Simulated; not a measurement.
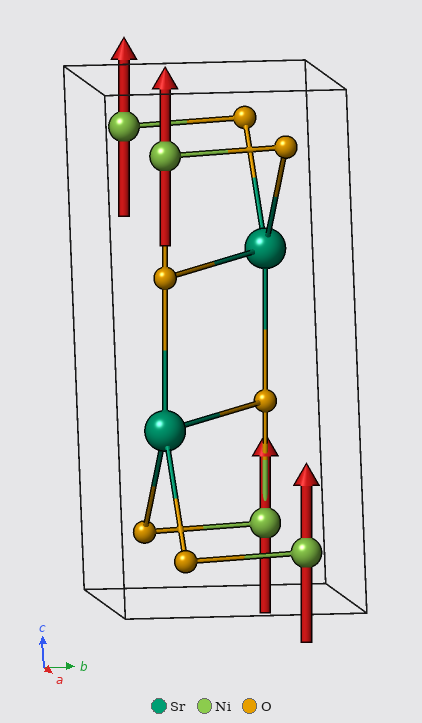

Ball-and-stick model, viewed slightly off an axis. The lines enclose the cell (the run's own, in a reduced setting); boundary atoms appear with their images. Arrows are the site magnetic moments above 0.25 μB (those induced on non-metal atoms are left out); longer means larger, and red and blue are up and down (without spin-orbit coupling the axis itself is arbitrary).

This is the lowest state found for SrNiO$_{2}$. Method used: DFT, PAW plane waves, r2SCAN+U. It ran with a kinetic-energy cutoff of 500 eV, k-points about 0.35 Å⁻¹ apart, Fermi-Dirac smearing of 0.1 eV, U_eff = 3.44 eV on Ni d, collinear spins.

### What order do the moments form, and how large are they?

Ferromagnetic (within this cell). Site moments: 2 Ni +1.7 μB. The net spin moment of the whole cell is 4.0 μB, including what lies between the atoms and on sites without an arrow.

Note that this is a structure as deposited in the Crystallography Open Database, scaled to 104.8 % of the listed volume, and that it hasn't been relaxed. The program was used for an electronic-structure calculation on it.

The run behind this (8 atoms in its input) took 3.5 min of wall time on one thread (processor not recorded). The program was a development build.
